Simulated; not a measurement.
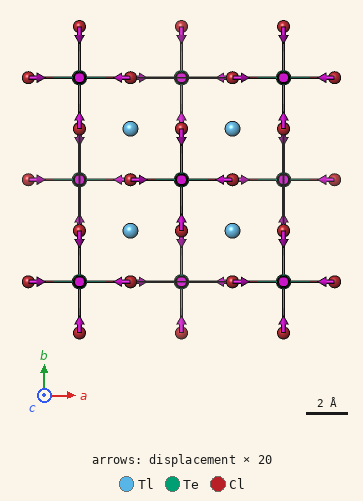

A relaxation of a crystal of Tl2TeCl6 (built on the database type). The starting structure is drawn; purple arrows show the displacements (the part carried along by the change of the cell is left out), 20 times their true length.

A ball-and-stick model of the conventional cell (4 times the calculation's cell), seen along the c axis. Lengths and directions refer to the drawn axes.

Case: structure listed in a database for this formula (Fm-3m, No. 225).

All numbers below come from DFT PBE, scalar-relativistic, plane waves, PAW.

The input:
```yaml
crystal:
  lattice:
    - [0.0, 5.0667301531, 5.0667301531]
    - [5.0667301531, 0.0, 5.0667301531]
    - [5.0667301531, 5.0667301531, 0.0]
  atoms:
    - { symbol: Tl, position: [0.25, 0.25, 0.25] }
    - { symbol: Tl, position: [0.75, 0.75, 0.75] }
    - { symbol: Te, position: [0.0, 0.0, 0.0] }
    - { symbol: Cl, position: [0.74910033, 0.25089967, 0.74910033] }
    - { symbol: Cl, position: [0.25089967, 0.25089967, 0.74910033] }
    - { symbol: Cl, position: [0.74910033, 0.74910033, 0.25089967] }
    - { symbol: Cl, position: [0.25089967, 0.74910033, 0.25089967] }
    - { symbol: Cl, position: [0.25089967, 0.74910033, 0.74910033] }
    - { symbol: Cl, position: [0.74910033, 0.25089967, 0.25089967] }
basis:
  ecutwfc: 420
kpoints:
  mp_grid: { grid: [6, 6, 6] }
hamiltonian:
  xc: pbe
scf:
  occupations: { method: gaussian, width: 0.02 }
output:
  forces: true
  stress: true
  eigenvalues: true
relax:
  adjacent_minimum: "off"
  f_tol: 0.01
  max_steps: 80
  cell: { stress_tol: 0.05 }
```

Run as
```bash
dft run input.yaml --threads 1 --pin off --max-ram 2560MiB --backend cpu --events-out ev --progress --plain --runs-dir out
```

Question: Atoms of which element are displaced furthest, and by how much?

Answer: Chlorine: up to 0.044 Å, against 0.000 Å for thallium.

Question: What did the optimiser do to the structure, and how much energy did it gain?

Answer: The largest moves relative to the cell, 0.044 Å, are those of Cl4, Cl5, Cl6, Cl7, Cl8 and Cl9. Cl8 goes along +a. Tl and Te stay in place. The volume changes by +8.0 %, with a = b = c 10.133 → 10.397 Å (+2.6 %). Among the contacts that change: Te3–Cl4 2.542 → 2.564 Å. The space group stays Fm-3m (No. 225). After 4 accepted moves (5 points after the start) the energy has fallen by 71.6 meV per cell of the calculation. Largest force component: 0.1 eV/Å at the start, 0.0011 eV/Å at the end. Pressure: 1.43 GPa at the start and 0.00 GPa at the end. The SCF was repeated once at an unchanged geometry on a basis and grid sized afresh for the cell, which shifted the energy by 1.9 meV per cell of the calculation at most. The run took 91 s on 1 thread of Arm Neoverse V1 (shared host), peak memory 0.57 GiB.

Limits of the set-up: without a dispersion correction the spacing of layers or molecules that only dispersion holds together is unreliable.
